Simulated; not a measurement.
## Run report: Eu4Bi2O, geometry relaxation (part 1 of 3)

- system: Eu4Bi2O (I4/mmm, 7 atoms in the cell)
- method: DFT PBEsol, scalar-relativistic, plane waves, PAW, spin-polarised

The structure derives from a Materials Project entry. Figures and captions count atoms from 1; the log counts them from 0 in places.

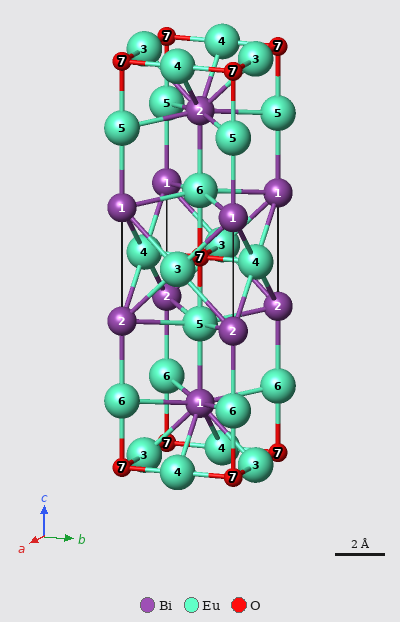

The starting structure (ball-and-stick view of the cell 2 times as large as that of the calculation, set on its symmetry axes, seen slightly off an axis; atoms are numbered from 1 in the order of the input). An atom can appear more than once, as a periodic image.

Input:
```yaml
crystal:
  lattice:
    - [-2.47529909, 2.47529909, 8.60016169]
    - [2.47529909, -2.47529909, 8.60016169]
    - [2.47529909, 2.47529909, -8.60016169]
  atoms:
    - { symbol: Bi, position: [0.63973925, 0.63973925, 0.0] }
    - { symbol: Bi, position: [0.36026075, 0.36026075, 0.0] }
    - { symbol: Eu, position: [0.0, 0.5, 0.5], spin: 7.24 }
    - { symbol: Eu, position: [0.5, 0.0, 0.5], spin: 7.24 }
    - { symbol: Eu, position: [0.83585341, 0.83585341, 0.0], spin: 7.46 }
    - { symbol: Eu, position: [0.16414659, 0.16414659, 0.0], spin: 7.46 }
    - { symbol: O, position: [0.0, 0.0, 0.0] }
basis:
  ecutwfc: 420
kpoints:
  mp_grid: { grid: [10, 10, 10] }
hamiltonian:
  xc: pbesol
scf:
  occupations: { method: gaussian, width: 0.05 }
  lower_state_search: "off"
output:
  forces: true
  stress: true
  eigenvalues: true
  populations: true
  hubbard: { sites: [{ species: Eu, l: f }] }
  write_density: true
  write_potential: true
  elf: true
  volumetric_format: npy
magnetization:
  spin_polarized: true
relax:
  adjacent_minimum: "off"
  f_tol: 0.005
  max_steps: 80
  cell: { stress_tol: 0.05 }
```

Launched with:
```bash
dft run input.yaml --threads 8 --pin off --max-ram 14336MiB --backend cpu --events-out ev --progress --plain --runs-dir out
```

Output:
```
basis.fft_grid_basis auto: the FFT boxes are laid along the combinations [[1, -1, 0], [0, 1, 0], [1, 0, 1]] of the cell's own vectors, 7.001, 9.285 and 4.951 Å long. The dense box has 48×64×36 points. Along the cell's own vectors, as sized, it would have 64×64×64, 2.37 times as many. Of the 16 symmetry operations that the crystal satisfies within crystal.symmetry.tolerance (time reversal apart; of a slab, those that keep its plane) the dense box along the cell's own vectors carries 16, and the one as laid loses 14 of those. basis.fft_grid_basis: typed keeps the cell's own vectors: state it where this run's energies or levels are differenced outside the engine with another run's, or held beside a run that keeps those vectors. Those combinations have planes normal to reciprocal vector 3, as the cell's own vectors have. Each planar average written beside output.write_density, output.write_potential has a row for each plane of the box: 36. The volumetric files lie along those combinations, not along the cell's own vectors: a cube or XSF file states them, and fields.json those of NumPy files.
Eu: projections on atomic orbitals take those of the free atom [Kr 4d10] 4f7 5s2 5p6 5d0 6s2, of charge +0.00 (hamiltonian.pseudopotentials.projection_atoms); the dataset's partial waves leave at most 1.0e-3 of an orbital's norm unspanned inside its sphere
Engine: dft, aarch64-unknown-linux-gnu
Pseudopotentials: kind: paw
Pseudopotential: Bi, paw, valence charge 15, recommended cutoff 420 eV (normal), Bi.paw
Pseudopotential: Eu, paw, valence charge 17, recommended cutoff 420 eV (normal), Eu.paw
Pseudopotential: O, paw, valence charge 6, recommended cutoff 420 eV (normal), O.paw
Functional definition: PBEsol
  exchange = pbesol_x
  correlation = pbesol_c
Crystal: 7 atoms, lattice volume = 210.776 Å³
Basis set: ecut = 420 eV, 4145 PW (Γ), FFT grids on a1−a2, a2, a1+a3, exchange–correlation on 96×128×72 points (8 copies of the dense FFT grid, shifted against one another)
Bands: 81, of which v1, the nominal top of the filled ones, is band 52 counted from 1 (51 counted from 0)
Symmetry: 16 space group operations
Space group: I4/mmm (ITA 139), of the structure as read, at distance tolerance 6.0e-5 Å
Magnetic group: BNS 139.531 (UNI 1191), of the structure as read, at distance tolerance 6.0e-5 Å
k-points: 102 of 1000
Non-local potential: Bi, projectors of the file, l = 0: 2, l = 1: 2, l = 2: 2, l = 3: 2
Non-local potential: Eu, projectors of the file, l = 0: 3, l = 1: 2, l = 2: 2, l = 3: 3
Non-local potential: O, projectors of the file, l = 0: 2, l = 1: 2, l = 2: 1
PAW form: soft (Blöchl's): semilocal exchange-correlation on the pseudo side does not see the compensation charge
PAW frozen core: Bi, regenerated for the run's functional, and the local potential with it (the file was generated under x = pbe(κ = 0.804, μ = 0.2195149727645171), c = pbe(β = 0.06672455060314922))
PAW frozen core: Eu, regenerated for the run's functional, and the local potential with it (the file was generated under x = pbe(κ = 0.804, μ = 0.2195149727645171), c = pbe(β = 0.06672455060314922))
PAW frozen core: O, regenerated for the run's functional, and the local potential with it (the file was generated under x = pbe(κ = 0.804, μ = 0.2195149727645171), c = pbe(β = 0.06672455060314922))
PAW one-centre angular grid: Bi, 590 points (default); XC on 64 Gauss nodes
PAW one-centre angular grid: Eu, 590 points (default); XC on 64 Gauss nodes
PAW one-centre angular grid: O, 110 points (default); XC on 64 Gauss nodes
Initial density: superposition of atomic densities (chi_scale 0.1, normalization cell, long waves kept (reshape's long-wave potential 0.79 eV rms))
Starting moments: Σ|m| = 29.4 μB on 4 of 7 sites
Initial wavefunctions: pseudopotential atomic-orbital guess
Functional: x = pbesol(κ = 0.804, μ = 0.12345679012345678), c = pbesol(β = 0.046)
SCF iter   1: F=—  HF=-59703.515855 eV  |F-HF|=—  |Δ(HF+E_count)|=         —  Δρ=2.46e-1 (↑2.46e-1 ↓2.06e-1)  dr2=1.50e1  dr2_m=9.77e1  M=28.000 μB ∫|m|=29.086 μB  β_m=1.00  ethr=3.10e-3  ⟨swp⟩=6.2  Hψ=65011  notcnv=0  defer=20
preconditioner: auto → Kerker (q_TF=auto, 2.425 Å⁻¹)  [metal: Δε(μ)=0.008 eV  Ē_g=13.970 eV  σ=0.050 eV  W_gap=0.09  n_scr=50 (ndim 8)  ℏωp=25.1 eV  f_vac=0.000  D(μ)=4.97/eV (n_scr^D=32)]
spin=Collinear: Kerker preconditioning applied to the charge; magnetization (m = ρ↑ − ρ↓) channel mixes plain (no charge-response kernel on spin).
SCF iter   2: F=—  HF=-59680.366116 eV  |F-HF|=—  |Δ(HF+E_count)|=    2.31e1  Δρ=4.73e-2 (↑4.73e-2 ↓2.24e-2)  dr2=5.61e0  dr2_m=1.95e0  M=28.000 μB ∫|m|=28.803 μB  β_m=1.00  ethr=3.10e-3  ⟨swp⟩=3.5  Hψ=42936  notcnv=0  defer=1787
SCF iter   3: F=—  HF=-59690.085033 eV  |F-HF|=—  |Δ(HF+E_count)|=    9.72e0  Δρ=5.79e-2 (↑5.79e-2 ↓8.13e-3)  dr2=1.37e1  dr2_m=1.64e0  M=27.762 μB ∫|m|=28.272 μB  β_m=0.30  ethr=3.10e-3  ⟨swp⟩=4.6  Hψ=43646  notcnv=0  defer=2065
SCF iter   4: F=—  HF=-59700.270154 eV  |F-HF|=—  |Δ(HF+E_count)|=    1.02e1  Δρ=1.85e-2 (↑1.85e-2 ↓8.64e-3)  dr2=1.71e0  dr2_m=2.11e-1  M=27.996 μB ∫|m|=28.613 μB  β_m=0.30  ethr=3.10e-3  ⟨swp⟩=4.2  Hψ=45294  notcnv=0  defer=1887
SCF iter   5: F=—  HF=-59705.707573 eV  |F-HF|=—  |Δ(HF+E_count)|=    5.44e0  Δρ=9.62e-3 (↑9.62e-3 ↓5.79e-3)  dr2=1.73e-1  dr2_m=7.77e-2  M=27.993 μB ∫|m|=28.598 μB  β_m=0.30  ethr=1.65e-3  ⟨swp⟩=4.3  Hψ=36613  notcnv=0  defer=1907
SCF iter   6: F=—  HF=-59708.485597 eV  |F-HF|=—  |Δ(HF+E_count)|=    2.78e0  Δρ=1.17e-2 (↑1.17e-2 ↓5.57e-3)  dr2=3.63e-1  dr2_m=7.05e-2  M=28.000 μB ∫|m|=28.654 μB  β_m=1.00  ethr=1.67e-4  ⟨swp⟩=5.2  Hψ=41425  notcnv=0  defer=1863
SCF iter   7: F=—  HF=-59709.679640 eV  |F-HF|=—  |Δ(HF+E_count)|=    1.19e0  Δρ=7.23e-3 (↑7.23e-3 ↓2.68e-3)  dr2=1.75e-1  dr2_m=1.75e-2  M=28.000 μB ∫|m|=28.625 μB  β_m=1.00  ethr=1.67e-4  ⟨swp⟩=5.0  Hψ=42144  notcnv=0  defer=1881
SCF iter   8: F=—  HF=-59710.227685 eV  |F-HF|=—  |Δ(HF+E_count)|=   5.48e-1  Δρ=3.14e-3 (↑3.14e-3 ↓1.28e-3)  dr2=2.69e-2  dr2_m=6.63e-3  M=27.999 μB ∫|m|=28.603 μB  β_m=0.30  ethr=1.67e-4  ⟨swp⟩=4.5  Hψ=36978  notcnv=0  defer=1883
SCF iter   9: F=—  HF=-59710.443914 eV  |F-HF|=—  |Δ(HF+E_count)|=   2.16e-1  Δρ=3.11e-3 (↑3.11e-3 ↓1.18e-3)  dr2=1.85e-2  dr2_m=6.48e-3  M=28.000 μB ∫|m|=28.614 μB  β_m=0.30  ethr=2.58e-5  ⟨swp⟩=4.4  Hψ=40985  notcnv=0  defer=1969
SCF iter  10: F=—  HF=-59710.551002 eV  |F-HF|=—  |Δ(HF+E_count)|=   1.07e-1  Δρ=3.62e-3 (↑3.62e-3 ↓9.08e-4)  dr2=2.60e-2  dr2_m=8.55e-3  M=27.999 μB ∫|m|=28.608 μB  β_m=0.30  ethr=1.78e-5  ⟨swp⟩=2.9  Hψ=30195  notcnv=0  defer=1924
SCF iter  11: F=—  HF=-59710.600827 eV  |F-HF|=—  |Δ(HF+E_count)|=   4.98e-2  Δρ=1.74e-3 (↑1.74e-3 ↓6.75e-4)  dr2=6.33e-3  dr2_m=2.23e-3  M=28.000 μB ∫|m|=28.617 μB  β_m=0.30  ethr=1.78e-5  ⟨swp⟩=3.6  Hψ=25845  notcnv=0  defer=1941
Mixer restart at iter 11: flushing history
spin-set hold released at iteration 11 (site moments contracting): the magnetisation degrees of freedom join the quasi-Newton model from the next iteration; the mixer history was flushed
SCF iter  12: F=—  HF=-59710.626402 eV  |F-HF|=—  |Δ(HF+E_count)|=   2.56e-2  Δρ=1.06e-3 (↑1.06e-3 ↓6.05e-4)  dr2=1.55e-3  dr2_m=9.47e-4  M=28.000 μB ∫|m|=28.627 μB  β_m=0.65  ethr=6.09e-6  ⟨swp⟩=3.7  Hψ=29589  notcnv=0  defer=1912
SCF iter  13: F=—  HF=-59710.650877 eV  |F-HF|=—  |Δ(HF+E_count)|=   2.45e-2  Δρ=3.21e-3 (↑3.21e-3 ↓3.84e-4)  dr2=2.30e-2  dr2_m=5.42e-3  M=28.000 μB ∫|m|=28.624 μB  β_m=0.62  ethr=1.49e-6  ⟨swp⟩=4.1  Hψ=38284  notcnv=0  defer=1944
SCF iter  14: F=—  HF=-59710.653286 eV  |F-HF|=—  |Δ(HF+E_count)|=   2.41e-3  Δρ=1.49e-3 (↑1.49e-3 ↓1.40e-4)  dr2=3.72e-3  dr2_m=1.22e-3  M=28.000 μB ∫|m|=28.630 μB  β_m=0.43  ethr=1.49e-6  ⟨swp⟩=4.4  Hψ=38585  notcnv=0  defer=1969
SCF iter  15: F=—  HF=-59710.652659 eV  |F-HF|=—  |Δ(HF+E_count)|=   6.27e-4  Δρ=2.67e-4 (↑2.67e-4 ↓1.78e-4)  dr2=4.18e-5  dr2_m=8.89e-5  M=28.000 μB ∫|m|=28.634 μB  β_m=0.71  ethr=1.49e-6  ⟨swp⟩=3.2  Hψ=25700  notcnv=0  defer=1893
SCF iter  16: F=—  HF=-59710.652832 eV  |F-HF|=—  |Δ(HF+E_count)|=   1.73e-4  Δρ=1.24e-4 (↑1.24e-4 ↓3.41e-5)  dr2=2.34e-5  dr2_m=1.07e-5  M=28.000 μB ∫|m|=28.637 μB  β_m=0.86  ethr=4.02e-8  ⟨swp⟩=2.1  Hψ=27645  notcnv=0  defer=1874
SCF iter  17: F=—  HF=-59710.652830 eV  |F-HF|=—  |Δ(HF+E_count)|=   1.83e-6  Δρ=3.53e-5 (↑3.53e-5 ↓6.50e-6)  dr2=4.54e-6  dr2_m=6.05e-7  M=28.000 μB ∫|m|=28.638 μB  β_m=0.93  ethr=2.25e-8  ⟨swp⟩=2.1  Hψ=20074  notcnv=0  defer=1870
SCF iter  18: F=—  HF=-59710.652830 eV  |F-HF|=—  |Δ(HF+E_count)|=   3.54e-8  Δρ=3.15e-5 (↑3.15e-5 ↓1.08e-5)  dr2=3.68e-6  dr2_m=4.19e-7  M=28.000 μB ∫|m|=28.638 μB  β_m=0.79  ethr=4.36e-9  ⟨swp⟩=2.0  Hψ=17322  notcnv=0  defer=1868
SCF iter  19: F=—  HF=-59710.652830 eV  |F-HF|=—  |Δ(HF+E_count)|=   3.20e-7  Δρ=8.49e-6 (↑8.49e-6 ↓3.57e-6)  dr2=5.53e-7  dr2_m=2.32e-8  M=28.000 μB ∫|m|=28.638 μB  β_m=0.70  ethr=3.54e-9  ⟨swp⟩=2.0  Hψ=16217  notcnv=0  defer=1868
iter 20 did not close the SCF: its close was put off until two iterations running show no level that it waits for move by more than its bar (scf_convergence_deferred on its scf_iter line)
SCF iter  20: F=-59710.652830 eV  HF=-59710.652830 eV  |F-HF|=6.52e-8  |Δ(HF+E_count)|=   4.33e-8  Δρ=6.67e-6 (↑6.67e-6 ↓9.68e-7)  dr2=8.45e-8  dr2_m=2.27e-8  M=28.000 μB ∫|m|=28.638 μB  β_m=0.85  ethr=9.62e-11  ⟨swp⟩=18.6  Hψ=137378  notcnv=0
iter 21 did not close the SCF: its close was put off until two iterations running show no level that it waits for move by more than its bar (scf_convergence_deferred on its scf_iter line)
SCF iter  21: F=-59710.652830 eV  HF=-59710.652830 eV  |F-HF|=6.02e-8  |Δ(HF+E_count)|=  5.53e-10  Δρ=3.41e-6 (↑3.41e-6 ↓7.18e-7)  dr2=5.67e-8  dr2_m=5.69e-9  M=28.000 μB ∫|m|=28.638 μB  β_m=0.73  ethr=8.13e-11  ⟨swp⟩=7.8  Hψ=93816  notcnv=0
SCF iter  22: F=-59710.652830 eV  HF=-59710.652830 eV  |F-HF|=2.82e-8  |Δ(HF+E_count)|=   3.65e-9  Δρ=2.55e-6 (↑2.55e-6 ↓3.77e-7)  dr2=2.71e-8  dr2_m=3.04e-9  M=28.000 μB ∫|m|=28.638 μB  ethr=5.45e-11  ⟨swp⟩=6.5  Hψ=83240  notcnv=0
SCF 1 converged in 22 iterations: F = -59710.652830 eV  dr2 = 2.71e-8
  greatest PAW one-centre occupation: 1.000 electrons in one spin orbital (limit 2), on the Eu atom at site 3 (counted from 0), in its partial waves of l = 0
relax step   1: F+E_penalty+E_count = -59710.65282986 eV  Δ(F+E_penalty+E_count) = +0.000e0 eV  max|allowed force component| = 1.303e-1 eV/Å  Δτ_max = 0.0000 Å  P = -3.169 GPa  Ω = 210.776 Å³  (22 SCF iters, dr2 threshold 1.00e-7 eV, accepted)
Crystal: 7 atoms, lattice volume = 190.052 Å³
Basis set: ecut = 420 eV, 3683 PW (Γ), FFT grids on a1−a2, a2, a1+a3, exchange–correlation on 96×128×72 points (8 copies of the dense FFT grid, shifted against one another)
Initial density: handed on by an earlier stage of this run
Starting moments: Σ|m| = 29.4 μB on 4 of 7 sites; this step starts from the density that it was given
Initial wavefunctions: those handed on with the density
iter 1 solved again at ethr=3.95e-4 eV; its pass at ethr=3.10e-3 eV (dr2=4.11e-1 eV) is discarded
```

The PBEsol cell relaxation behind this (7 atoms in its input) took 4.5 min on 8 threads of Arm Neoverse V2, with a peak memory of 2.7 GiB. The host was shared, and the program was a development build.
